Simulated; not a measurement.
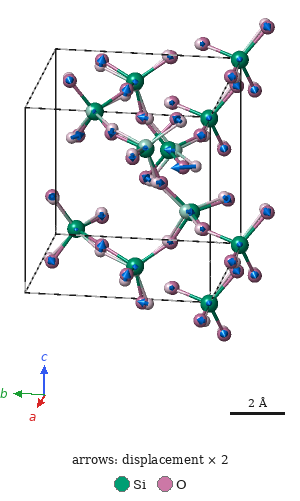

This is a relaxation of a defect cell of composition Si7O16 (cell charge −1). The starting structure is drawn faded, the final one solid; blue arrows show the displacements, magnified 2 times.

The picture is a ball-and-stick view of the cell of the calculation, seen from a free direction.

Method: DFT PBEsol, scalar-relativistic, plane waves, PAW.

The input:
```yaml
crystal:
  lattice:
    - [-4.9817508079, -4.9817508079, 0.0]
    - [-4.9817508079, 4.9817508079, 0.0]
    - [0.0, 0.0, -7.3354258847]
  atoms:
    - { symbol: Si, position: [0.5139071176, 0.4857078611, 0.0020418776] }
    - { symbol: Si, position: [1.0096171056, 0.5129866895, 0.5006297521] }
    - { symbol: Si, position: [0.9977640576, 1.0088054569, 0.0006755068] }
    - { symbol: Si, position: [0.2420182486, 0.2520835739, 0.2379763074] }
    - { symbol: Si, position: [0.2710975438, 0.7529572965, 0.7627778338] }
    - { symbol: Si, position: [0.7335217915, 0.7682117654, 0.2671243732] }
    - { symbol: Si, position: [0.7552222868, 0.2320860244, 0.730614725] }
    - { symbol: O, position: [0.2717665556, 0.0456431573, 0.3364844099], spin: 0.25 }
    - { symbol: O, position: [0.3417738227, 0.5692475033, 0.8794258231] }
    - { symbol: O, position: [0.8323807721, 0.6144603044, 0.3992149067] }
    - { symbol: O, position: [0.8419608383, 0.0576220649, 0.8459544051] }
    - { symbol: O, position: [0.0727840395, 0.2058836009, 0.0910428968] }
    - { symbol: O, position: [0.1132316658, 0.6752466154, 0.6216835108] }
    - { symbol: O, position: [0.6067236014, 0.6575238208, 0.117306091] }
    - { symbol: O, position: [0.5842710856, 0.146948541, 0.595209549], spin: 0.25 }
    - { symbol: O, position: [0.4336127993, 0.3226395618, 0.136609266] }
    - { symbol: O, position: [0.4764078092, 0.8348300293, 0.6799176583], spin: 0.25 }
    - { symbol: O, position: [0.8976754736, 0.8849779576, 0.1605003051] }
    - { symbol: O, position: [0.9229456315, 0.3362793165, 0.6165179768] }
    - { symbol: O, position: [0.1662221596, 0.4276292038, 0.3619215865] }
    - { symbol: O, position: [0.1738566764, 0.9008118714, 0.9035148389] }
    - { symbol: O, position: [0.5891486517, 0.9152381178, 0.3813887772], spin: 0.25 }
    - { symbol: O, position: [0.6681728444, 0.3913033602, 0.8666533173] }
  host:
    lattice:
      - [-2.490875404, 2.490875404, 3.6677129423]
      - [2.490875404, -2.490875404, 3.6677129423]
      - [2.490875404, 2.490875404, -3.6677129423]
    atoms:
      - { symbol: Si, position: [0.0, 0.0, 0.0] }
      - { symbol: Si, position: [0.75, 0.25, 0.5] }
      - { symbol: O, position: [0.375, 0.2214284677, 0.3464284677] }
      - { symbol: O, position: [0.9714284677, 0.625, 0.8464284677] }
      - { symbol: O, position: [0.7785715323, 0.125, 0.1535715323] }
      - { symbol: O, position: [0.875, 0.0285715323, 0.6535715323] }
total_charge: -1
basis:
  ecutwfc: 420
  xc_grid: 2
kpoints:
  mp_grid: { grid: [2, 2, 2], shift: [0.5, 0.5, 0.5] }
hamiltonian:
  xc: pbesol
scf:
  occupations: { method: gaussian, width: 0.02 }
  lower_state_search: "off"
output:
  forces: true
  stress: false
  eigenvalues: true
  populations: true
  charged_corrections:
    defect_position: [0.5, 0.0, 0.5]
    epsilon: [[3.8701, 0.0, 0.0], [0.0, 3.8701, 0.0], [0.0, 0.0, 4.095]]
magnetization:
  spin_polarized: true
relax:
  adjacent_minimum: "off"
  f_tol: 0.03
  max_steps: 40
```

Command:
```bash
dft run input.yaml --threads 8 --pin off --max-ram 16384MiB --backend cpu --events-out ev --progress --plain --runs-dir out
```

Question: Atoms of which element are displaced furthest, and by how much?

Answer: Oxygen: up to 0.49 Å, against 0.22 Å for silicon.

Question: What happened in the run?

Answer: O15 moves most: 0.49 Å roughly along +b. Largest moves by element: O 0.49 Å, Si 0.22 Å. The cell stays as it was. Among the contacts that change: Si5–O17 1.672 → 1.619 Å, Si6–O22 1.676 → 1.649 Å, Si6–O10 1.612 → 1.633 Å, Si5–O9 1.629 → 1.649 Å. Bond angles that change, for instance: Si1–O9–Si5 144.0° → 134.3°, Si3–O21–Si5 155.0° → 162.7°, Si3–O18–Si6 158.7° → 165.6°. After 16 accepted moves (20 points after the start) the energy has fallen by 0.387 eV per cell of the calculation. Largest force component: 1.6 eV/Å at the start, 0.027 eV/Å at the end. The line search rejected the trial steps at points 3, 6, 13, 18 of the run, counted from 0.

Limits of the set-up: the periodic images lie only 7.0 Å apart, so the values are limited by the cell's size; the cell is charged, on a uniform background, and energies carry no finite-size correction.

Run time: the PBEsol relaxation behind this (23 atoms in its input) took 2.4 min (wall time) on 8 threads of Arm Neoverse V1, with a peak memory of 1.4 GiB. The machine was shared, and the program was a development build.
